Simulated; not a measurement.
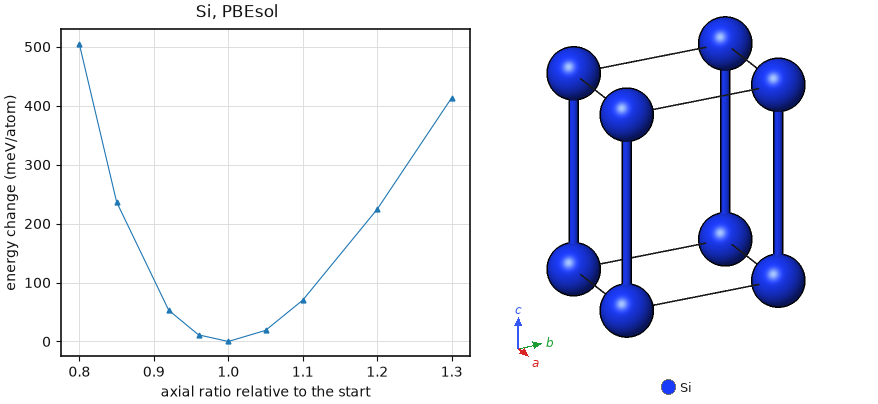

Energy change against relative axial ratio for Si, space group P6/mmm (No. 191). The cell is drawn beside the plot.

The energy change is 504 meV/atom at relative axial ratio 0.80 and 413 meV/atom at 1.30; the lowest computed point is at relative axial ratio 1.00 (0 meV/atom).

Method: deformation of a crystal at fixed volume, lengths along the axis scaled against those across it, fractional coordinates fixed, by plane-wave density functional theory with PAW datasets, free energies less that of the undisturbed cell; scalar-relativistic. Level: PBEsol, no spin polarisation.

- wave cutoff: 420 eV
- k mesh: 24×24×22
- occupations: Gaussian
- smearing width: 0.15 eV
- k shift: (0, 0, 0) (mesh steps)
- start: as given
- path: axial
- axis direction: (0, 0, 1) (Cartesian unit vector)

Structure:
```xyz
1
Lattice="2.6205 0.0000 0.0000 -1.3103 2.2695 0.0000 0.0000 0.0000 2.4664" Properties=species:S:1:pos:R:3 pbc="T T T"
Si    0.0000    0.0000    0.0000
```

Keep in mind: reference crystal is not relaxed; the atomic fractions, and in a volume scan the shape, are frozen while scaling, which makes layered, chain and framework solids too stiff.

Time and hardware: 9 of the runs behind this (PBEsol single point) needed 4.7 to 5.3 s of wall time each (median 4.9 s), on one thread (processor not recorded). The program was a development build.
